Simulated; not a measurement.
Read the following structure.

```cif
data_structure
_symmetry_space_group_name_H-M 'P 1'
_symmetry_Int_Tables_number 1
_cell_length_a 3.9972
_cell_length_b 3.9972
_cell_length_c 5.2007
_cell_angle_alpha 90.000
_cell_angle_beta 90.000
_cell_angle_gamma 90.000
_cell_volume 83.10
loop_
_atom_site_label
_atom_site_type_symbol
_atom_site_fract_x
_atom_site_fract_y
_atom_site_fract_z
_atom_site_occupancy
In1 In 0.00000 0.00000 0.50000 1
As1 As 0.00000 0.00000 0.00000 1
In2 In 0.50000 0.50000 0.00000 1
As2 As 0.50000 0.50000 0.50000 1
```

Characterise the structure given above.

Answer. The solid is InAs. Space group I4/mmm (No. 139), lattice body-centred tetragonal. Counting shared atoms by their share gives 2 In, 2 As, or 4 atoms. Each In atom has six As in a distorted octahedral arrangement at 2.60 to 2.83 Å around it. Each As atom has six In in a distorted octahedral arrangement at 2.60 to 2.83 Å around it. The bonds build a three-dimensional framework.

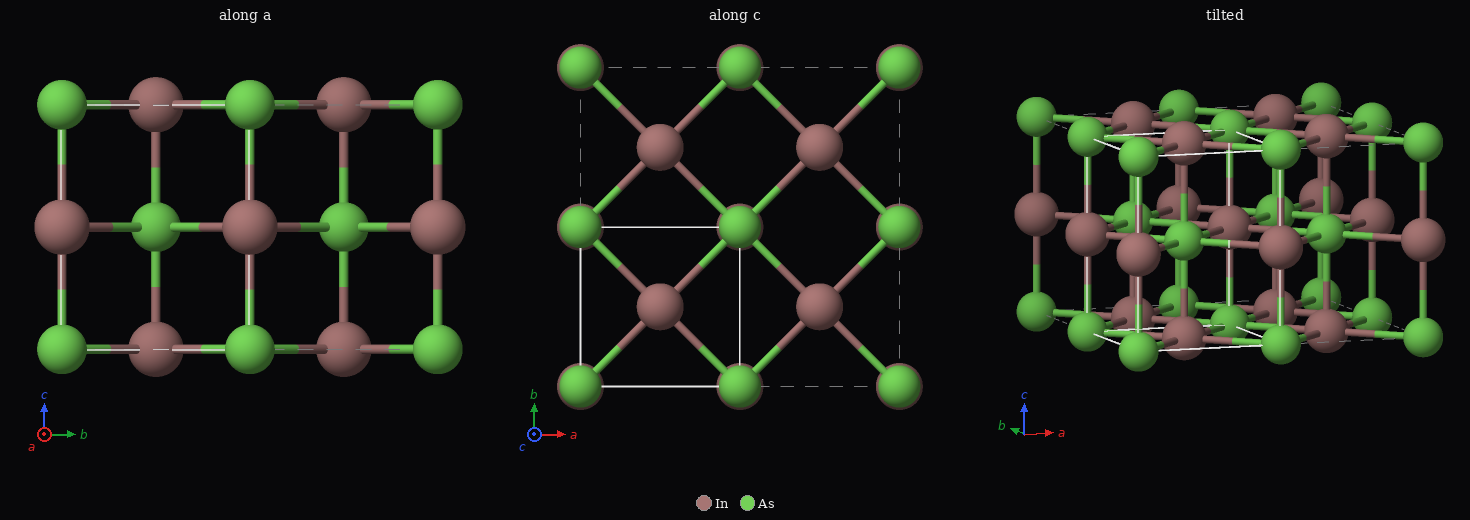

Ball-and-stick drawing of the structure, looking along the a axis, along the c axis and slightly off an axis. A 2×2×1 array of cells is drawn; the conventional unit cell has the solid edges.

The initial geometry was a structure listed in the Materials Project. The cell was then strained or its atoms displaced on purpose. A calculation with the program used it as input.

At this level of theory the cell isn't at rest (compressed, at 9 GPa), so its distances can differ from those at equilibrium, the more so the softer the solid.

Time and hardware: the PBEsol single point behind this (2 atoms in its input) took 25 s of wall time on 2 threads of Intel Xeon at 2.5 GHz (Skylake/Cascade Lake), with a peak memory of 0.59 GiB. Command: `dft run input.yaml --threads 2 --pin off --max-ram 5120MiB --backend cpu --events-out ev --progress --plain --runs-dir out`. The host was shared with other jobs. The program was a development build.
